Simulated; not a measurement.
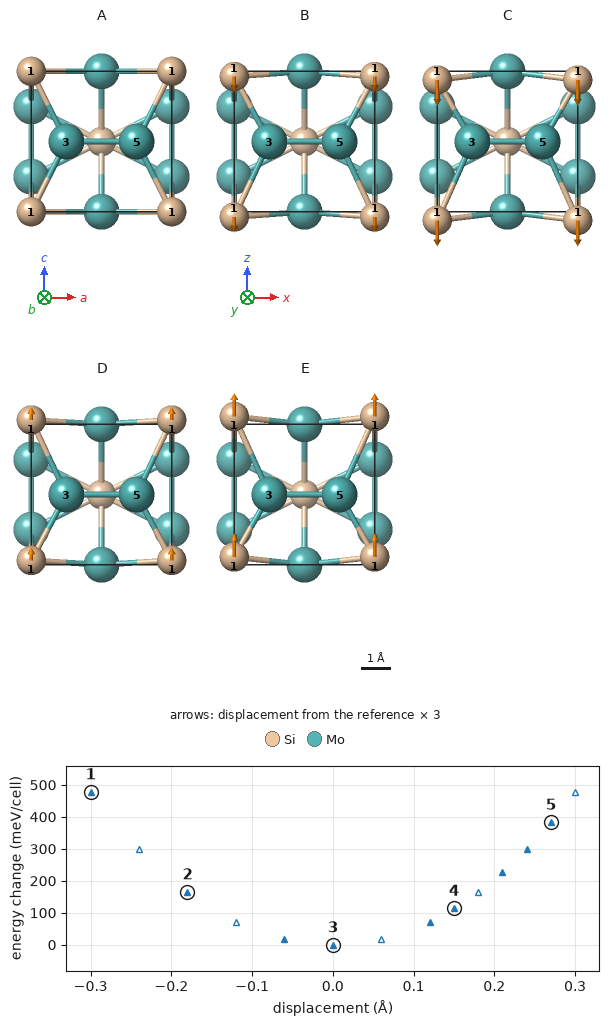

A crystal of SiMo$_{3}$ (Pm-3n): a Si atom (one in each cell of 8 atoms) is moved along Cartesian [0 0 1], all else fixed. The frames are shuffled; the numbered points of the plot belong to them. Hollow markers are points alike by symmetry, not computed again. Style: ball-and-stick. Shown: the cell of the calculation, along the b axis. Orange arrows: displacements from the reference.

Level of theory: DFT PBEsol, scalar-relativistic, plane waves, PAW. Set-up: plane-wave cutoff 420 eV; k-point mesh 8 × 8 × 8; occupations gaussian; smearing width 0.15 eV; no spin polarisation. Energies (free energies at the smearing named) are counted from the relaxed crystal.

Which frame belongs to which numbered point?

Point 1 is frame C (the displacement −0.30 Å, 479 meV/cell); 2 is frame B (the displacement −0.18 Å, 166 meV/cell); 3 is frame A (the displacement 0.00 Å, 0 meV/cell); 4 is frame D (the displacement 0.15 Å, 114 meV/cell); 5 is frame E (the displacement 0.27 Å, 383 meV/cell). Of the computed points the lowest is at the displacement 0.00 Å, 0 meV/cell. The end points stand at 479 meV/cell (−0.30 Å) and 479 meV/cell (0.30 Å). A fit over the points gives a curvature at zero of about 10 eV/Å². The well is symmetric. The distortion takes the space group from Pm-3n to Pmm2.

Time and hardware: 9 of the runs behind this (PBEsol single point; inputs of 8 atoms) took 26 to 39 s of wall time each (median 28 s), on 2 threads of AMD EPYC (Zen 3) or Intel Xeon Platinum 8488C (Sapphire Rapids). Launch command: `dft run input.yaml --threads 2 --pin off --max-ram 5120MiB --backend cpu --events-out ev --progress --plain --runs-dir out`. The hosts were shared, and the program was a development build.
